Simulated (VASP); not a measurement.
System: rocksalt AlN, space group Fm-3m (No. 225), 2 atoms in the primitive cell; cubic a = 4.069 Å. Starting point: PBE, VASP PAW PBE potentials, release 64 (Al_GW, N_GW), no spin polarisation, no spin-orbit coupling, 6×6×6 k mesh, 450 eV cutoff, Gaussian smearing of 0.01 eV (VASP 6.6.1). Many-body step: G0W0 with GW iterations 1, cutoff of the response function 120 eV, frequency points 50 and empty bands 50.

In PBE the smallest gap over these k points is 4.42 eV, with direct gaps of 5.40 eV at Γ, 7.05 eV at L and 7.17 eV at X.

Question: What does G0W0 give?

Answer: Over the k points that were corrected, the smallest gap goes from 4.42 eV in PBE (Γ to X) to 5.87 eV in G0W0 (Γ to X), a change of +1.45 eV (+33 %). Counted from the valence top, the lowest empty level moves by +1.67 eV at Γ, +1.39 eV at L and +1.45 eV at X; over the 16 points that were corrected the shifts run from +1.39 to +1.83 eV: a spread of 0.44 eV on a mean of 1.57 eV, so one scissor shift describes this level only roughly. The top filled level also moves against the valence top, by −0.38 eV at (−0.33, 0.50, 0.17). Down to 7.4 eV under the top, the filled levels drop by about 0.08 eV more for each eV of depth, so the valence band is stretched by about 8 %.

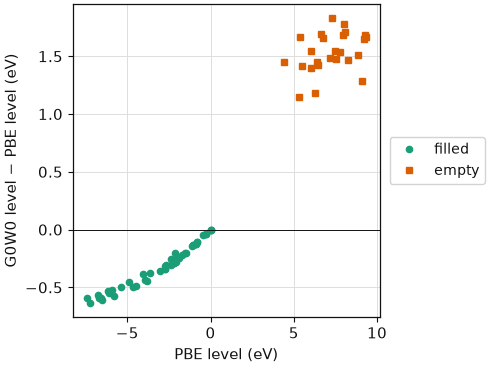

Change of each level from PBE to G0W0 against its PBE energy, both sets counted from their own valence top.

| k point | PBE direct gap (eV) | G0W0 direct gap (eV) |
| --- | --- | --- |
| Γ | 5.40 | 7.07 |
| L | 7.05 | 8.58 |
| X | 7.17 | 8.97 |

The k mesh is coarse (spacing up to 0.45 Å⁻¹), so the values aren't converged. Bands, screening cutoff and mesh are small and nothing is extrapolated, so the quasiparticle values aren't converged. The usual form of AlN is wurtzite. The cell was derived from a database entry in an earlier step, so it needn't be the measured one.

Time and hardware: the VASP run behind this (2 atoms in its input) took 87 s of wall time on one MPI rank of Intel Xeon Platinum 8259CL (Skylake/Cascade Lake). Command: `mpirun -np 1 vasp_std > vasp.out`. The host was shared, so the time is rough.
